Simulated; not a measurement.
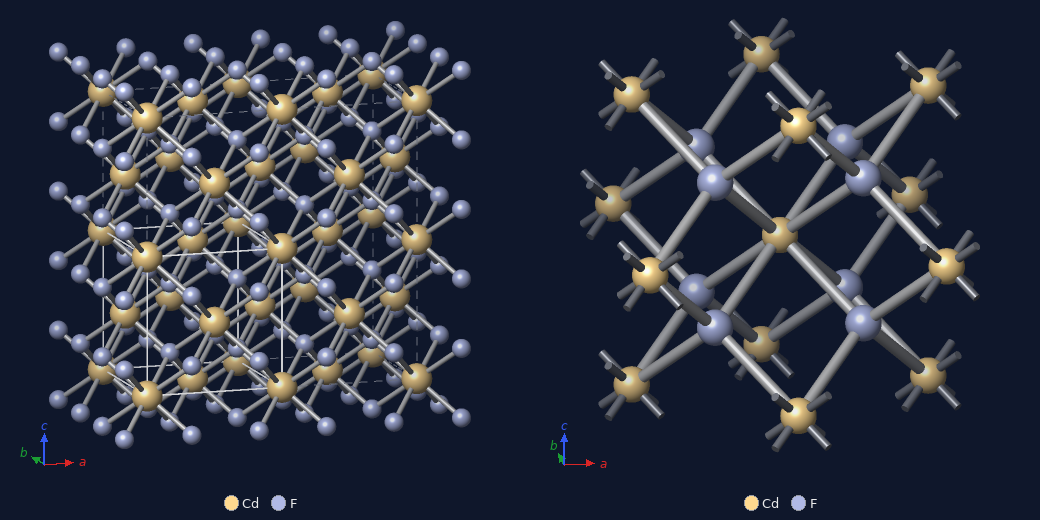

Left: the structure. Right: its underlying net. Nodes are coloured by element. Edges to nodes outside the piece are drawn as stubs.

CdF2 (space group Fm-3m, No. 225). Coordinates: coordinates from a relaxation with the program, DFT PBE+D3(BJ), scalar-relativistic, plane waves, PAW.

Bonds are taken as Cd–F below 2.7 Å. Simplification: prune 0- and 1-connected atoms, fold 2-connected ones into links.

The result is a binodal (4,8)-connected, three-periodic net: F is a 4-connected node; Cd is an 8-connected node, in the ratio 2:1. It is the flu net, known from fluorite. It is a single net, without interpenetration.

| node | links | point symbol | coordination sequence |
| --- | --- | --- | --- |
| F | 4 | 4⁶ | 4 22 24 82 |
| Cd | 8 | 4¹²·6¹²·8⁴ | 8 12 48 42 |

Cost: a run of the PBE+D3(BJ) cell relaxation behind this (3 atoms in its input) took 4.4 s of wall time on 4 threads of Arm Neoverse N1, with a peak memory of 0.37 GiB. The host was shared, and the program was a development build.
